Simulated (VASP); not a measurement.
# Optical-spectrum calculation, with input and output: CoSi₂ (part 1 of 4)

CoSi₂ (Fm-3m, 3 atoms in the cell), computed with Kohn-Sham DFT of a periodic cell, PBE, VASP PAW PBE potentials, recommended, spin-polarised (VASP 6.6.1).

The structure derives from an entry of the Crystallography Open Database.

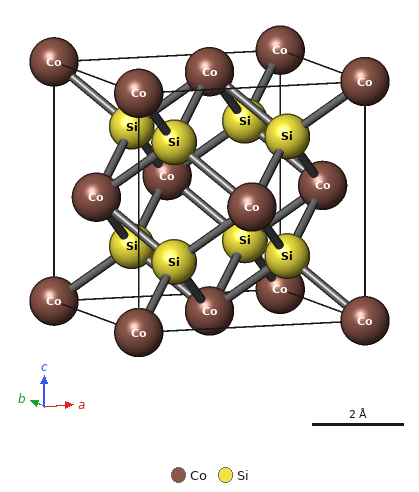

*The input geometry (ball-and-stick view of the cell 4 times as large as that of the calculation, set on its symmetry axes, seen slightly off an axis).*

Near neighbours in the crystal (not all of them lie inside the picture): Co has 8 Si at 2.32 Å; Si has 4 Co at 2.32 Å.

### INCAR
```
PREC = Accurate
ENCUT = 520
EDIFF = 1E-7
ISMEAR = 0
SIGMA = 0.02
LREAL = F
LASPH = T
NELM = 150
ALGO = Fast
ISIF = 2
LWAVE = F
LCHARG = F
ISPIN = 2
MAGMOM = 2 0 0
LORBIT = 11
LMAXMIX = 4
GGA = PE
LOPTICS = T
NBANDS = 32
NEDOS = 2000
CSHIFT = 0.05
```

### KPOINTS
```
Automatic mesh
0
Gamma
  9 9 9
```

### POSCAR
```
CoSi2
1.0
    0.0000000000      2.6780000000      2.6780000000
    2.6780000000      0.0000000000      2.6780000000
    2.6780000000      2.6780000000      0.0000000000
Co Si
1 2
Direct
    0.0000000000      0.0000000000      0.0000000000
    0.7500000000      0.7500000000      0.7500000000
    0.2500000000      0.2500000000      0.2500000000
```

Hardware: 1 thread of Intel Xeon (Granite Rapids), 64 GiB of memory available, shared host.

Run as:
```bash
cat potpaw_PBE.64/Co/POTCAR potpaw_PBE.64/Si/POTCAR > POTCAR
mpirun -np 1 vasp_std > vasp.out
```

### OSZICAR
```
N       E                     dE             d eps       ncg     rms          rms(c)
DAV:   1     0.759828849317E+02    0.75983E+02   -0.57817E+03  4536   0.513E+02
DAV:   2    -0.134791742122E+02   -0.89462E+02   -0.75936E+02  4744   0.141E+02
DAV:   3    -0.202642989612E+02   -0.67851E+01   -0.63902E+01  5584   0.362E+01
DAV:   4    -0.203656831623E+02   -0.10138E+00   -0.10119E+00  5248   0.428E+00
DAV:   5    -0.203675627555E+02   -0.18796E-02   -0.18793E-02  6256   0.547E-01    0.162E+01
RMM:   6    -0.251372331300E+02   -0.47697E+01   -0.81930E+00  5892   0.180E+01    0.201E+01
RMM:   7    -0.193385167464E+02    0.57987E+01   -0.17447E+00  5462   0.769E+00    0.349E+00
RMM:   8    -0.193070022904E+02    0.31514E-01   -0.52022E-02  5196   0.800E-01    0.147E+00
RMM:   9    -0.192929682560E+02    0.14034E-01   -0.13979E-02  5736   0.431E-01    0.123E+00
RMM:  10    -0.192901365554E+02    0.28317E-02   -0.31640E-03  6372   0.251E-01    0.369E-01
RMM:  11    -0.192896230990E+02    0.51346E-03   -0.11049E-03  6510   0.151E-01    0.191E-01
RMM:  12    -0.192896898972E+02   -0.66798E-04   -0.30885E-04  5990   0.736E-02    0.732E-02
RMM:  13    -0.192897514883E+02   -0.61591E-04   -0.79812E-05  6971   0.294E-02    0.356E-02
RMM:  14    -0.192897502467E+02    0.12416E-05   -0.13224E-05  6775   0.140E-02    0.117E-02
RMM:  15    -0.192897510905E+02   -0.84379E-06   -0.40935E-06  6693   0.743E-03    0.656E-03
RMM:  16    -0.192897509380E+02    0.15255E-06   -0.99430E-07  6963   0.328E-03    0.194E-03
RMM:  17    -0.192897510035E+02   -0.65521E-07   -0.15411E-07  5433   0.145E-03
   1 F= -.19289751E+02 E0= -.19289597E+02  d E =-.307344E-03  mag=     0.0001
 imaginary and real dielectric function
```

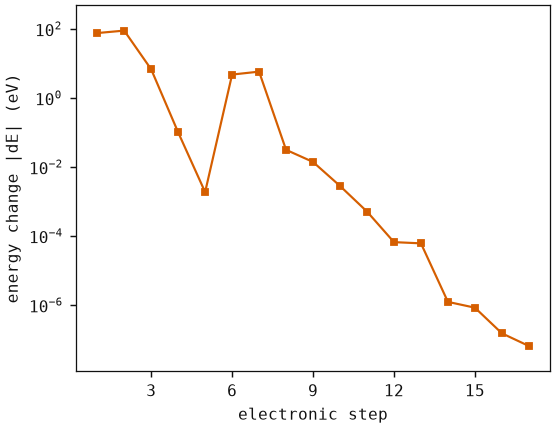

*Convergence of the self-consistent field: energy change |dE| against the electronic step.*

It takes 17 electronic steps. The density is held fixed in the first few steps, and dE rises again when its update begins.

### Parts of OUTCAR
```
PREC = Accurate
   ENCUT = 520
   EDIFF = 1E-7
   ISMEAR = 0
   LREAL = F
   LASPH = T
   NELM = 150
   ISIF = 2
   ISPIN = 2
   LORBIT = 11
   GGA = PE

 ion  position               nearest neighbor table
   1  0.000  0.000  0.000-   2 2.32   3 2.32   2 2.32   2 2.32   3 2.32   2 2.32   3 2.32   3 2.32

   2  0.750  0.750  0.750-   1 2.32   1 2.32   1 2.32   1 2.32   3 2.68   3 2.68   3 2.68   3 2.68
                             3 2.68   3 2.68
   3  0.250  0.250  0.250-   1 2.32   1 2.32   1 2.32   1 2.32   2 2.68   2 2.68   2 2.68   2 2.68
                             2 2.68   2 2.68

  LATTYP: Found a face centered cubic cell.
 ALAT       =     5.3560000000

  Lattice vectors:

 A1 = (   0.0000000000,   2.6780000000,   2.6780000000)
 A2 = (   2.6780000000,   0.0000000000,   2.6780000000)
 A3 = (   2.6780000000,   2.6780000000,   0.0000000000)

Analysis of symmetry for initial positions (statically):
=====================================================================
 Subroutine PRICEL returns:
 Original cell was already a primitive cell.

 Routine SETGRP: Setting up the symmetry group for a
 face centered cubic supercell.

 Subroutine GETGRP returns: Found 48 space group operations
 (whereof 48 operations were pure point group operations)
 out of a pool of 48 trial point group operations.

The static configuration has the point symmetry O_h .

Analysis of symmetry for dynamics (positions and initial velocities):
=====================================================================
 Subroutine PRICEL returns:
 Original cell was already a primitive cell.

 Routine SETGRP: Setting up the symmetry group for a
 face centered cubic supercell.

 Subroutine GETGRP returns: Found 48 space group operations
 (whereof 48 operations were pure point group operations)
 out of a pool of 48 trial point group operations.

The dynamic configuration has the point symmetry O_h .

Analysis of structural, dynamic, and magnetic symmetry:
=====================================================================
 Subroutine PRICEL returns:
 Original cell was already a primitive cell.

 Routine SETGRP: Setting up the symmetry group for a
 face centered cubic supercell.

 Subroutine GETGRP returns: Found 48 space group operations
 (whereof 48 operations were pure point group operations)
 out of a pool of 48 trial point group operations.

The overall configuration has the point symmetry O_h .

 Subroutine INISYM returns: Found 48 space group operations
 (whereof 48 operations are pure point group operations),
 and found     1 'primitive' translations

----------------------------------------------------------------------------------------

                                     Primitive cell

  volume of cell :      38.4115

  direct lattice vectors                    reciprocal lattice vectors
     0.000000000  2.678000000  2.678000000    -0.186706497  0.186706497  0.186706497
     2.678000000  0.000000000  2.678000000     0.186706497 -0.186706497  0.186706497
     2.678000000  2.678000000  0.000000000     0.186706497  0.186706497 -0.186706497

  length of vectors
     3.787263920  3.787263920  3.787263920     0.323385140  0.323385140  0.323385140

  position of ions in fractional coordinates (direct lattice)
     0.000000000  0.000000000  0.000000000
     0.750000000  0.750000000  0.750000000
     0.250000000  0.250000000  0.250000000

  ion indices of the primitive-cell ions
   primitive index   ion index
                 1           1
                 2           2
                 3           3

----------------------------------------------------------------------------------------

 KPOINTS: Automatic mesh

Automatic generation of k-mesh.
 Grid dimensions read from file:
 generate k-points for:    9    9    9

 Generating k-lattice:

  Cartesian coordinates                     Fractional coordinates (reciprocal lattice)
    -0.020745166  0.020745166  0.020745166     0.111111111  0.000000000  0.000000000
     0.020745166 -0.020745166  0.020745166     0.000000000  0.111111111  0.000000000
     0.020745166  0.020745166 -0.020745166     0.000000000  0.000000000  0.111111111

  Length of vectors
     0.035931682  0.035931682  0.035931682

  Shift w.r.t. Gamma in fractional coordinates (k-lattice)
     0.000000000  0.000000000  0.000000000

 Subroutine IBZKPT returns following result:
 ===========================================

 Found     35 irreducible k-points:

 Following reciprocal coordinates:
            Coordinates               Weight
  0.000000  0.000000  0.000000      1.000000
  0.111111  0.000000  0.000000      8.000000
  0.222222  0.000000  0.000000      8.000000
  0.333333  0.000000  0.000000      8.000000
  0.444444  0.000000  0.000000      8.000000
  0.111111  0.111111  0.000000      6.000000
  0.222222  0.111111  0.000000     24.000000
  0.333333  0.111111  0.000000     24.000000
  0.444444  0.111111  0.000000     24.000000
 -0.444444  0.111111  0.000000     24.000000
 -0.333333  0.111111  0.000000     24.000000
 -0.222222  0.111111  0.000000     24.000000
 -0.111111  0.111111  0.000000     12.000000
  0.222222  0.222222  0.000000      6.000000
  0.333333  0.222222  0.000000     24.000000
  0.444444  0.222222  0.000000     24.000000
 -0.444444  0.222222  0.000000     24.000000
 -0.333333  0.222222  0.000000     24.000000
 -0.222222  0.222222  0.000000     12.000000
  0.333333  0.333333  0.000000      6.000000
  0.444444  0.333333  0.000000     24.000000
 -0.444444  0.333333  0.000000     24.000000
 -0.333333  0.333333  0.000000     12.000000
  0.444444  0.444444  0.000000      6.000000
 [... further k-points ...]
   k-points           NKPTS =     35   k-points in BZ     NKDIM =     35   number of bands    NBANDS=     32
   number of dos      NEDOS =   2000   number of ions     NIONS =      3
   total plane-waves  NPLWV =  21952
   dimension x,y,z NGX =    28 NGY =   28 NGZ =   28
   dimension x,y,z NGXF=    56 NGYF=   56 NGZF=   56
   ions per type =               1   2
   NGX,Y,Z   is equivalent  to a cutoff of  12.29, 12.29, 12.29 a.u.
   NGXF,Y,Z  is equivalent  to a cutoff of  24.58, 24.58, 24.58 a.u.
 SYSTEM =  unknown system
   PREC   = accura    normal or accurate (medium, high low for compatibility)
   ISTART =      0    job   : 0-new  1-cont  2-samecut
   ICHARG =      2    charge: 1-file 2-atom 10-const
   ISPIN  =      2    spin polarized calculation?
   LNONCOLLINEAR =      F non collinear calculations
   LSORBIT =      F    spin-orbit coupling
   LASPH  =      T    aspherical Exc in radial PAW
   ENCUT  =  520.0 eV  38.22 Ry    6.18 a.u.   7.04  7.04  7.04*2*pi/ulx,y,z
   NELM   =    150;   NELMIN=  2; NELMDL= -5     # of ELM steps
   EDIFF  = 0.1E-06   stopping-criterion for ELM
   LREAL  =      F    real-space projection
   EDIFFG = 0.1E-05   stopping-criterion for IOM
   NSW    =      0    number of steps for IOM
   IBRION =     -1    ionic relax: 0-MD 1-quasi-New 2-CG
   NFREE  =      0    steps in history (QN), initial steepest desc. (CG)
   ISIF   =      2    stress and relaxation
   ISYM   =      2    0-nonsym 1-usesym 2-fastsym
   POTIM  = 0.5000    time-step for ionic-motion
   TEBEG  =    0.0;   TEEND  =   0.0 temperature during run
   PSTRESS=    0.0 pullay stress
   NELECT =      17.0000    total number of electrons
   NUPDOWN=      -1.0000    fix difference up-down
   EMIN   =  10.00;   EMAX   =-10.00  energy-range for DOS
   EFERMI =   0.00;   METHOD = LEGACY
   ISMEAR =     0;   SIGMA  =   0.02  broadening in eV -4-tet -1-fermi 0-gaus
   EFERMI_NEDOS =   21; number of points for ismear=-14 and -15
   IALGO  =     68    algorithm
   IMIX   =      4    mixing-type and parameters
     AMIX     =   0.40;   BMIX     =  1.00
     AMIX_MAG =   1.60;   BMIX_MAG =  1.00
  volume/ion in A,a.u.               =      12.80        86.40
  Fermi-wavevector in a.u.,A,eV,Ry     =   1.247586  2.357596 21.177078  1.556471
  Thomas-Fermi vector in A             =   2.381712
   LORBIT       =     11    0 simple, 1 ext, 2 COOP (PROOUT), +10 PAW based schemes
   GGA     = PE    functional components
   LHFCALC =     F    Hartree Fock is set to
   AEXX    =    0.0000 exact exchange contribution
   IVDW    =     0    specifies the selected vdW correction
   LEPSILON=     F    determine dielectric tensor
   LRPA    =     F    only Hartree local field effects (RPA)
 spin polarized calculation
 RMM-DIIS sequential band-by-band and
 Gauss-broadening in eV      SIGMA  =   0.02
  energy-cutoff  :      520.00
  volume of cell :       38.41
 maximum number of plane-waves:      1044
   NGX = 15   NGY = 15   NGZ = 15

 number of electron      16.9999995 magnetization       0.0006585

 number of electron      16.9999995 magnetization      -0.0001927

 Free energy of the ion-electron system (eV)
  ---------------------------------------------------
  ext. energy  EPLUGINS =         0.00000000
  ---------------------------------------------------
  free energy    TOTEN  =       -19.28975100 eV

  energy without entropy =      -19.28944366  energy(sigma->0) =      -19.28959733

 E-fermi :  10.0551     XC(G=0): -11.7460     alpha+bet :-17.4956

 val. band max:       10.0450295562   @ k =  -0.2222   0.1111   0.0000
 cond. band min:      10.0893123320   @ k =   0.3333   0.1111   0.0000
 fundamental gap:      0.0442827758
 Fermi energy:        10.0551115403

 spin component 1

 k-point     1 :       0.0000    0.0000    0.0000
  band No.  band energies     occupation
      1      -3.0319      1.00000
      2       6.0203      1.00000
      3       6.0203      1.00000
      4       6.0203      1.00000
      5       8.1946      1.00000
      6       8.1946      1.00000
      7      10.8486      0.00000
      8      13.5063      0.00000
      9      13.5063      0.00000
     10      13.5063      0.00000
     11      13.5436      0.00000
     12      13.5436      0.00000
     13      13.5436      0.00000
     14      15.7596      0.00000
     15      15.7596      0.00000
     16      15.7596      0.00000
     17      18.2942      0.00000
     18      18.2942      0.00000
     19      20.6396      0.00000
     20      25.0451      0.00000

 k-point     2 :       0.1111    0.0000    0.0000
  band No.  band energies     occupation
      1      -2.8446      1.00000
      2       5.5641      1.00000
      3       6.0863      1.00000
      4       6.0863      1.00000
      5       8.1411      1.00000
      6       8.1411      1.00000
      7      10.8607      0.00000
      8      11.8385      0.00000
      9      12.5312      0.00000
     10      12.5312      0.00000
     11      14.4832      0.00000
     12      14.4832      0.00000
     13      15.3394      0.00000
     14      15.3394      0.00000
     15      15.4229      0.00000
     16      15.5333      0.00000
     17      19.3475      0.00000
     18      19.3475      0.00000
     19      21.4643      0.00000
     20      25.6232      0.00000

 k-point     3 :       0.2222    0.0000    0.0000
  band No.  band energies     occupation
      1      -2.2891      1.00000
      2       4.4236      1.00000
      3       6.2533      1.00000
      4       6.2533      1.00000
      5       8.0572      1.00000
      6       8.0572      1.00000
      7       9.5586      1.00000
      8      11.5431      0.00000
      9      11.5431      0.00000
     10      12.1998      0.00000
     11      14.1356      0.00000
     12      14.1356      0.00000
     13      14.8282      0.00000
     14      16.3608      0.00000
     15      16.3608      0.00000
     16      17.2069      0.00000
     17      21.3900      0.00000
     18      21.3900      0.00000
     19      23.6516      0.00000
     20      27.0079      0.00000

 k-point     4 :       0.3333    0.0000    0.0000
  band No.  band energies     occupation
      1      -1.3870      1.00000
      2       2.9277      1.00000
      3       6.4251      1.00000
      4       6.4251      1.00000
      5       8.1199      1.00000
      6       8.1199      1.00000
      7       8.4968      1.00000
      8      10.5532      0.00000
      9      10.5532      0.00000
     10      12.6911      0.00000
     11      13.7096      0.00000
     12      13.7096      0.00000
     13      14.4592      0.00000
     14      18.0836      0.00000
     15      18.0836      0.00000
     16      18.8162      0.00000
     17      23.6762      0.00000
     18      23.6762      0.00000
     19      25.2551      0.00000
     20      25.9524      0.00000

 k-point     5 :       0.4444    0.0000    0.0000
  band No.  band energies     occupation
      1      -0.1976      1.00000
      2       1.3712      1.00000
      3       6.5075      1.00000
      4       6.5075      1.00000
      5       7.9900      1.00000
      6       8.3954      1.00000
      7       8.3954      1.00000
      8       9.7640      1.00000
      9       9.7640      1.00000
     10      12.7871      0.00000
     11      13.5265      0.00000
     12      13.5265      0.00000
     13      14.4344      0.00000
     14      19.9498      0.00000
     15      19.9498      0.00000
     16      20.6114      0.00000
     17      23.0700      0.00000
     18      23.0700      0.00000
     19      23.2910      0.00000
     20      26.8514      0.00000

 [... the levels of 18 k-points are left out ...]

 k-point    24 :       0.4444    0.4444    0.0000
  band No.  band energies     occupation
      1       0.6207      1.00000
      2       3.3978      1.00000
      3       3.7102      1.00000
      4       6.3990      1.00000
      5       6.3990      1.00000
      6       8.2484      1.00000
      7       8.2484      1.00000
      8       8.2551      1.00000
      9       8.7512      1.00000
     10      11.6650      0.00000
     11      13.0330      0.00000
     12      18.6301      0.00000
     13      19.3636      0.00000
     14      19.3636      0.00000
     15      20.4864      0.00000
     16      22.6941      0.00000
     17      22.6941      0.00000
     18      25.1406      0.00000
     19      25.1454      0.00000
     20      25.1454      0.00000

 [... further k-points ...]

 spin component 2

 k-point     1 :       0.0000    0.0000    0.0000
  band No.  band energies     occupation
      1      -3.0319      1.00000
      2       6.0202      1.00000
      3       6.0202      1.00000
      4       6.0202      1.00000
      5       8.1946      1.00000
      6       8.1946      1.00000
      7      10.8486      0.00000
      8      13.5062      0.00000
      9      13.5062      0.00000
     10      13.5062      0.00000
     11      13.5435      0.00000
     12      13.5435      0.00000
     13      13.5435      0.00000
     14      15.7596      0.00000
     15      15.7596      0.00000
     16      15.7596      0.00000
     17      18.2942      0.00000
     18      18.2942      0.00000
     19      20.6395      0.00000
     20      25.0451      0.00000

 k-point     2 :       0.1111    0.0000    0.0000
  band No.  band energies     occupation
      1      -2.8446      1.00000
      2       5.5640      1.00000
      3       6.0862      1.00000
      4       6.0862      1.00000
      5       8.1410      1.00000
      6       8.1410      1.00000
      7      10.8606      0.00000
      8      11.8385      0.00000
      9      12.5311      0.00000
     10      12.5311      0.00000
     11      14.4832      0.00000
     12      14.4832      0.00000
     13      15.3394      0.00000
     14      15.3394      0.00000
     15      15.4228      0.00000
     16      15.5333      0.00000
     17      19.3475      0.00000
     18      19.3475      0.00000
     19      21.4642      0.00000
     20      25.6231      0.00000

 k-point     3 :       0.2222    0.0000    0.0000
  band No.  band energies     occupation
      1      -2.2892      1.00000
      2       4.4236      1.00000
      3       6.2532      1.00000
      4       6.2532      1.00000
      5       8.0571      1.00000
      6       8.0571      1.00000
      7       9.5585      1.00000
      8      11.5430      0.00000
      9      11.5430      0.00000
     10      12.1998      0.00000
     11      14.1356      0.00000
     12      14.1356      0.00000
     13      14.8281      0.00000
     14      16.3607      0.00000
     15      16.3607      0.00000
     16      17.2069      0.00000
     17      21.3900      0.00000
     18      21.3900      0.00000
     19      23.6515      0.00000
     20      27.0078      0.00000
```

Run time: the VASP run behind this (3 atoms in its input) took 48 s on one MPI rank of Intel Xeon 6975P-C (Granite Rapids). The machine was shared with other jobs, which can slow a run.
